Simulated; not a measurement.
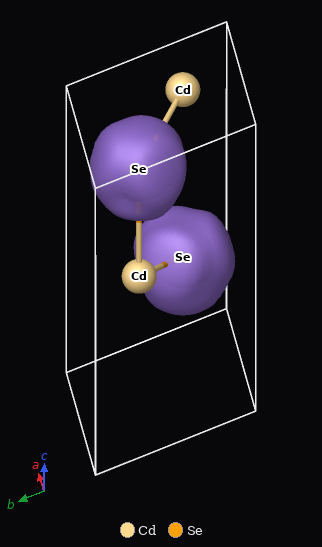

Figure 1: CdSe. Isosurface of the electron localisation function at 0.75 (purple), seen at an oblique angle. Only the valence region is drawn (cores and ρ < 0.01 e/Å³ removed). Sticks mark near contacts.

Space group P3m1; changed on purpose from its base cell (atom 1 (Cd) moved by (+0.000, -0.300) A along y and z); not relaxed (largest force 1.1 eV/Å); computed pressure about 4 GPa in this cell.

Computed with DFT PBE, scalar-relativistic, plane waves, PAW.

Core electrons are frozen (PAW), and the valence fields are smoothed inside the atomic spheres.

```xyz
4
Lattice="4.2985 0.0000 0.0000 -2.1492 3.7226 0.0000 0.0000 0.0000 7.0152" Properties=species:S:1:pos:R:3 pbc="T T T"
Cd    2.1493    1.2409    6.7152
Cd    0.0000    2.4818    3.5076
Se    2.1493    1.2409    2.6307
Se    0.0000    2.4818    6.1383
```

Identify the bonds, lone pairs and shells in this picture.

Answer. The surface consists of two regions wrapped around Se (the valence shell of each), counted in one cell of 4 atoms. Regions shared between cells count once.

Values along the shortest contacts:
Cd–Se (2.55 Å): the ELF is about 0.40 at the midpoint. Cd–Se (2.63 Å): the ELF is about 0.35 at the midpoint.

Metal or insulator at this level of theory?

Answer. It is gapped, with a Kohn–Sham gap of 0.54 eV on the k-point mesh, an upper bound to the gap of this method.

Timing: the PBE single point behind this (4 atoms in its input) took 13 s (wall time) on one thread of Arm Neoverse V1, with a peak memory of 0.37 GiB. Command: `dft run input.yaml --threads 1 --pin off --max-ram 2560MiB --backend cpu --events-out ev --progress --plain --runs-dir out`. The host was shared with other jobs. The program was a development build.
